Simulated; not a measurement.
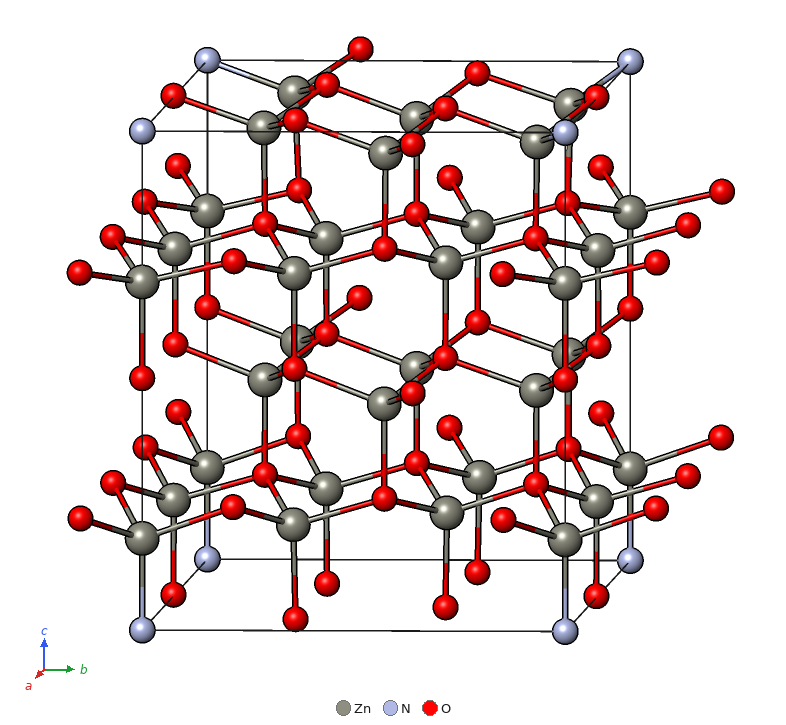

Ball-and-stick drawing of the structure, looking slightly off an axis. The cell (the run's own, in a reduced setting) is outlined; an atom on or near a face, edge or corner is repeated at each equivalent position. Some atoms of the next cells are drawn as well.

The lattice constants are a = 6.50 Å, b = 8.60 Å, c = 10.41 Å, α = 90.00°, β = 90.00°, γ = 100.89°.

The composition is Zn24NO23.

Q: To which atoms is each O bonded?

A: Each O has four Zn in a tetrahedral arrangement at about 2.0 Å.

Q: What kind of network do the bonds form?

A: The bonds build a three-dimensional framework.

Origin of the cell: a measured structure from the Crystallography Open Database, repeated into a supercell with a point defect put in. The atoms were relaxed in a fixed cell with DFT, PBE, plane-wave PAW, scalar-relativistic.

At this level of theory the run's own cell isn't at rest (compressed, at 5 GPa), so its distances can differ from those at equilibrium, the more so the softer the solid.

The run behind this (48 atoms in its input) needed 4.1 min of wall time on 4 threads of Arm Neoverse V1, with a peak memory of 3.8 GiB. The command was `dft run input.yaml --threads 4 --pin off --max-ram 8192MiB --backend cpu --events-out ev --progress --plain --runs-dir out`. The host was shared with other jobs. The program was a development build.
